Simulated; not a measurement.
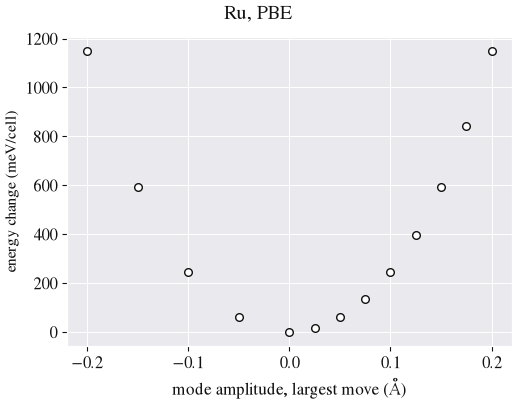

The plot gives the computed energy change against mode amplitude for Ru, space group P6_3/mmc (No. 194).

The given structure:
```
CELL_PARAMETERS angstrom
2.72003 0.00000 0.00000
-1.36001 2.35561 0.00000
0.00000 0.00000 4.29677
ATOMIC_POSITIONS crystal
Ru 0.33333 0.66667 0.25000
Ru 0.66667 0.33333 0.75000
```

Displacement pattern for amplitude 1 (x, y, z for each atom, in the order of the cell):
```json
{"atom": "Ru1", "x": "0.00", "y": "0.00", "z": "1.00"}
{"atom": "Ru2", "x": "0.00", "y": "0.00", "z": "-1.00"}
```

Computed with an electronic-structure code: a normal mode of the cell frozen into a crystal at growing amplitude, by plane-wave density functional theory with PAW datasets, free energies less that of the undisturbed cell, pressure positive in compression; scalar-relativistic. Level: PBE, no spin polarisation.

```
       setting                   value
   wave cutoff                  420 eV
        k mesh                24×24×14
   occupations                Gaussian
smearing width                 0.15 eV
       k shift  (0, 0, 0) (mesh steps)
         start                 relaxed
```

The points at mode amplitude −0.15, −0.05, 0.1 and 0.2 follow from computed ones by symmetry.

From this curve and the settings, what does the calculation give for the force along the mode and pressure at the same points?

The force along the mode falls from 13.6 eV/Å at mode amplitude −0.200 Å to −13.6 eV/Å at 0.200 Å, and changes sign near 0.000 Å. The pressure goes from 29.3 GPa at mode amplitude −0.200 Å to 29.3 GPa at 0.200 Å, not monotonically, with a low of 0.1 GPa at 0.000 Å.

```tsv
mode amplitude, largest move (Å)	force along the mode (eV/Å)	pressure (GPa)
-0.200	13.6	29.3
-0.150	8.8	16.2
-0.100	5.2	7.1
-0.050	2.4	1.8
0.000	0.0	0.1
0.025	-1.2	0.5
0.050	-2.4	1.8
0.075	-3.7	4.0
0.100	-5.2	7.1
0.125	-6.9	11.2
0.150	-8.8	16.2
0.175	-11.0	22.2
0.200	-13.6	29.3
```

Run times: 9 of the runs behind this (PBE single point; inputs of 2 atoms) needed 7.6 to 26 s of wall time each (median 8.3 s), on 1 to 2 threads of Intel Xeon at 2.5 GHz (Skylake/Cascade Lake) or virtual AMD Turin (Zen 5). Launch command of the longest: `dft run input.yaml --threads 1 --pin off --max-ram 2560MiB --backend cpu --events-out ev --progress --plain --runs-dir out`. The hosts were shared, and the program was a development build.
